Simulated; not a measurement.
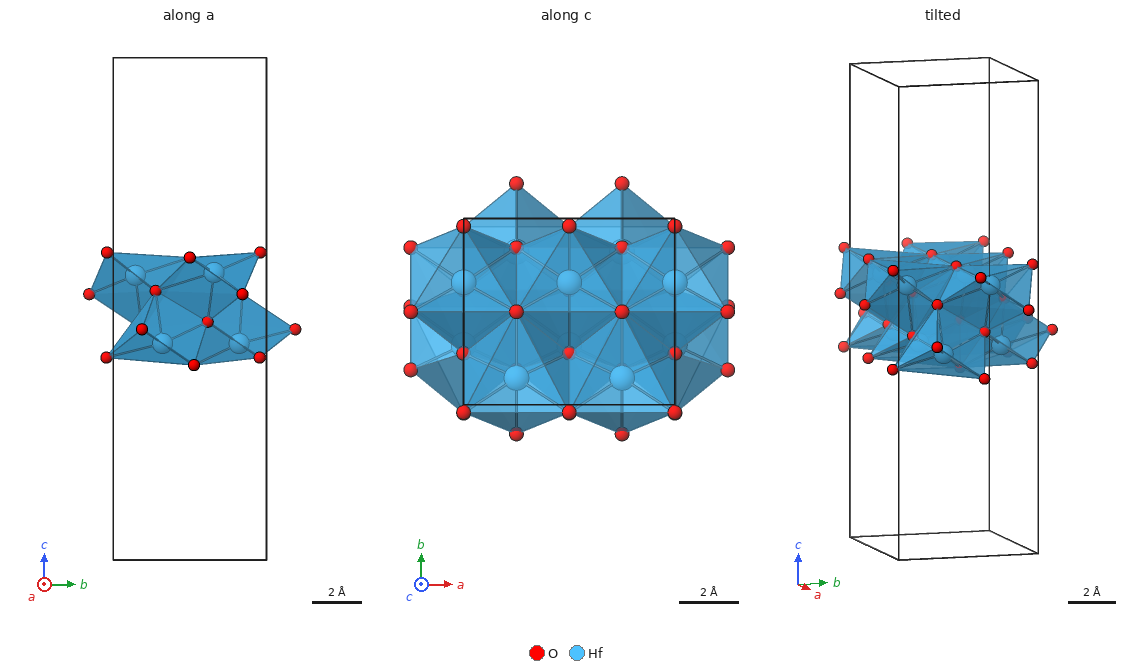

Shown here is a polyhedral view of the crystal, taken along the a axis, along the c axis and slightly off an axis. The simulation cell is outlined; an atom on or near a face, edge or corner is repeated at each equivalent position. Some neighbours outside the box are added. Cell: a = 7.175 Å, b = 6.327 Å, c = 20.743 Å, α = 90.00°, β = 90.00°, γ = 90.00°.

It has the composition HfO$_{2}$. The cell has 24 atoms, namely 8 Hf, 16 O. Each Hf has seven O at about 2.0 to 2.5 Å. Some metal-metal contacts may not be counted. Within bonding distance, the neighbour counts come to O 3 to 4 (mean 3.5). Some metal-metal contacts may not be counted. The contacts within bonding distance build HfO2 layers parallel to (001).

Starting structure: a structure based on an entry of the Materials Project, from which, or from its relaxed cell, a slab was cut. The atoms were relaxed in a fixed cell with DFT PBE+D3(BJ), scalar-relativistic, plane waves, PAW, but for twelve held in place.

Some atoms or directions were held in place while the rest relaxed, and force components of up to 1.7 eV/Å remain.

A run of the PBE+D3(BJ) relaxation behind this (24 atoms in its input) took 50 s of wall time on 4 threads of AMD EPYC 9R45 (Zen 5), with a peak memory of 2.6 GiB. Launch command: `dft run input.yaml --threads 4 --pin off --max-ram 10240MiB --backend cpu --events-out ev --progress --plain --runs-dir out`. The host was shared, and the program was a development build.
